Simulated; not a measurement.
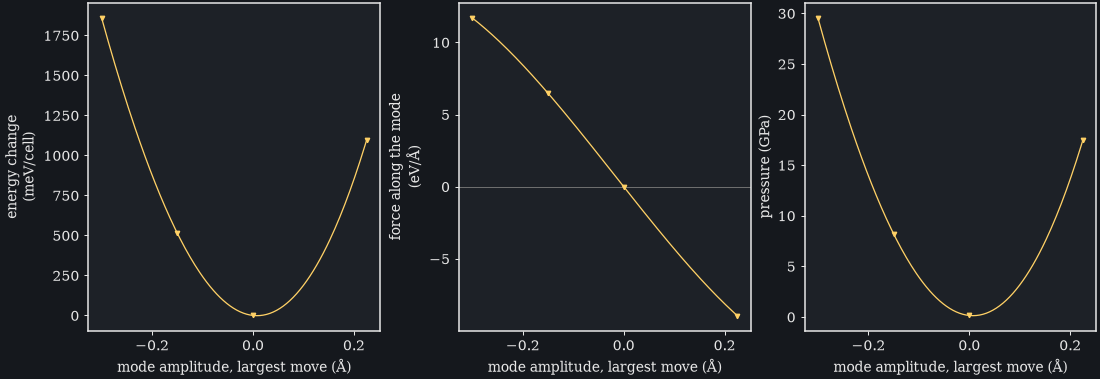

The plot gives the computed energy change, force along the mode and pressure against mode amplitude for Ta, space group Fm-3m (No. 225).

Starting cell:
```xyz
2
Lattice="0.0000 -2.0878 -2.0878 -2.0878 0.0000 -2.0878 2.0878 2.0878 -4.1756" Properties=species:S:1:pos:R:3 pbc="T T T"
Ta    0.0000    0.0000   -4.1756
Ta    0.0000    0.0000    0.0000
```

Displacement pattern for amplitude 1 (x, y, z for each atom, in the order of the cell):
```csv
atom,x,y,z
Ta1,0.58,0.58,-0.58
Ta2,-0.58,-0.58,0.58
```

Computed with an electronic-structure code: a normal mode of the cell frozen into a crystal at growing amplitude, by plane-wave density functional theory with PAW datasets, free energies less that of the undisturbed cell, pressure positive in compression; scalar-relativistic. Level: PBEsol, no spin polarisation.

- wave cutoff: 420 eV
- k mesh: 24×24×24
- occupations: Gaussian
- smearing width: 0.15 eV
- k shift: (0, 0, 0) (mesh steps)
- start: relaxed

> Does the undistorted structure sit at the bottom of the curve?

Yes: the energy rises on both sides of the starting structure, which is therefore a minimum along this path.

> How does the force along the mode vary with mode amplitude?

It falls from 11.7 eV/Å at mode amplitude −0.300 Å to −8.9 eV/Å at 0.225 Å, and changes sign near 0.00 Å.

Run times: 4 of the runs behind this (PBEsol single point; inputs of 2 atoms) needed 39 to 74 s of wall time each, on 2 threads of AMD EPYC 7571. Launch command: `dft run input.yaml --threads 2 --pin off --max-ram 5120MiB --backend cpu --events-out ev --progress --plain --runs-dir out`. The hosts were shared, so the times are rough. The program was a development build.
